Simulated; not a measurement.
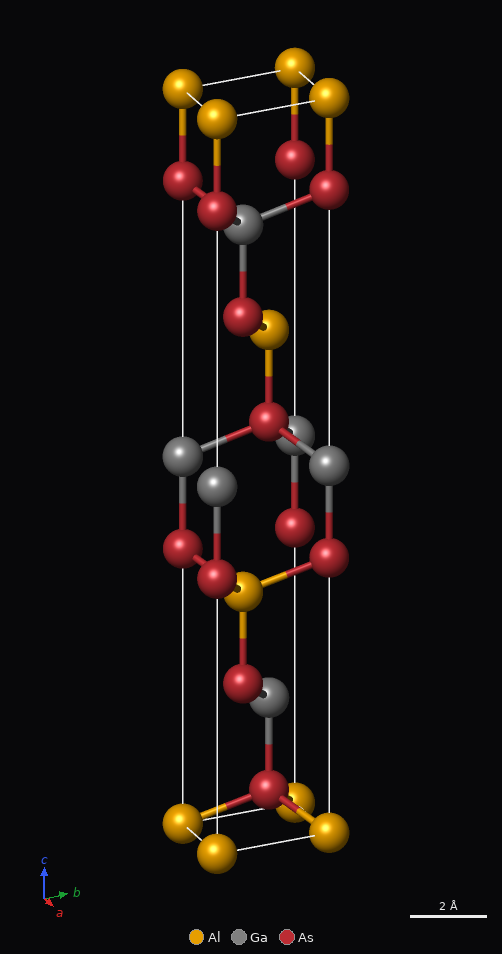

Crystal structure, ball-and-stick style, seen slightly off an axis. Lines trace the edges of the conventional unit cell. Cell: a = 4.06 Å, b = 4.06 Å, c = 19.87 Å, α = 90.00°, β = 90.00°, γ = 120.00°.

The model was built from a structure listed in the Materials Project. Earlier steps of the study may have refined or changed the cell and positions. The program was used for an electronic-structure calculation on it.

Describe the crystal.

The material is AlGaAs₂. Its lattice is rhombohedral (trigonal R), its space group R3m (No. 160). Content of the cell: 3 Al, 3 Ga, 6 As (Z = 3). Al is linked to four As in a tetrahedral arrangement at about 2.5 Å. About every Ga there are four As in a tetrahedral arrangement at about 2.5 Å. As takes two kinds of site: 3a with three Ga and one Al in a tetrahedral arrangement (about 2.5 Å to Ga, 2.5 Å to Al); 3a with three Al and one Ga in a tetrahedral arrangement (about 2.5 Å to Al, 2.5 Å to Ga). The bonds build a three-dimensional framework.

Run with DFT PBE, scalar-relativistic, plane waves, PAW and these settings: 420 eV cutoff, k-points about 0.15 Å⁻¹ apart, Gaussian smearing of 0.02 eV, no spin polarisation.

Predict the gap.

A semiconductor at this level, with a gap of 0.68 eV, direct.

State the Bader charges by element.

Al +1.94 e; Ga +0.68 e; As -1.63 to -0.99 e.

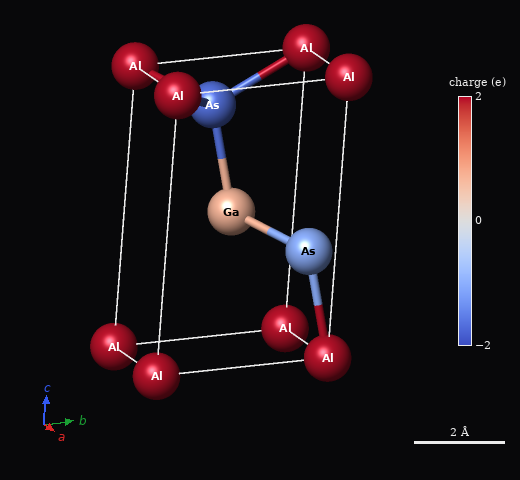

The atoms coloured by those charges. The run's cell of 4 atoms is drawn in a reduced setting, so axes and origin can differ from the first picture.

Has the structure come to rest?

Yes. All forces vanish to within 0.01 eV/Å. The pressure is 0.0 GPa, close to zero.

Timing: a run of the PBE single point behind this (4 atoms in its input) needed 4.5 min of wall time on one thread of Intel Xeon Platinum 8259CL (Skylake/Cascade Lake), with a peak memory of 1.2 GiB. Launch command: `dft run input.yaml --threads 1 --pin off --max-ram 2560MiB --backend cpu --events-out ev --progress --plain --runs-dir out`. The host was shared, so the time is rough. The program was a development build.
